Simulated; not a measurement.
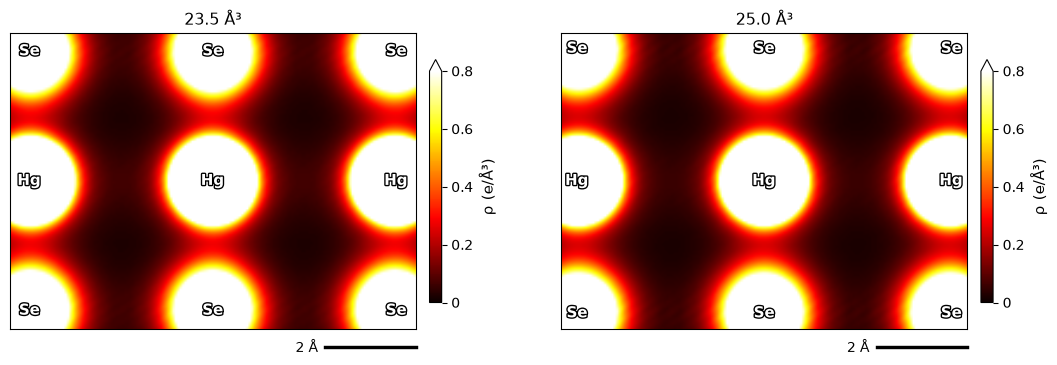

HgSe. The valence charge density (pseudo) of cells scaled evenly to different volumes (given per atom above each panel), on the (011̄) plane of each (indices in the axes of the cell below), at one length scale and on one colour scale.

A structure from a database of computed crystals, not necessarily the ambient phase.

Computed with an electronic-structure code, Kohn-Sham DFT of a periodic cell, HSE06, built-in PAW.

Core electrons are frozen (PAW), and the valence fields are smoothed inside the atomic spheres.

The largest cell:

```
CELL_PARAMETERS angstrom
0.00000 2.92385 2.92385
2.92385 0.00000 2.92385
2.92385 2.92385 0.00000
ATOMIC_POSITIONS crystal
Hg 0.00000 0.00000 0.00000
Se 0.50000 0.50000 0.50000
```

| volume (Å³/atom) | Hg–Se contact in the plane (Å) | ρ at its midpoint (e/Å³) | pressure (GPa) | 
| --- | --- | --- | --- |
| 23.53 | 2.865 | 0.278 | 0.3 | 
| 24.02 | 2.885 | ? | ? | 
| 25.00 | 2.924 | 0.251 | −3.2 | 

Q: Estimate the missing row, and compare with the calculation.

A: Over the known rows ln ρ falls by 1.73 per Å of Hg–Se distance (the line through the two), which gives 0.269 e/Å³ at 2.885 Å; the calculation gives 0.269 e/Å³. For the pressure, a straight line in volume between the neighbouring rows gives −0.9 GPa; the calculation gives −1.0.

Cost: 3 timed runs behind this (HSE06 single point; inputs of 2 atoms) needed 24 to 28 s of wall time each, on one NVIDIA H100 GPU, with 2 threads of AMD EPYC 7R13 (Zen 3). The hosts were shared, so the times are rough. The program was a development build.
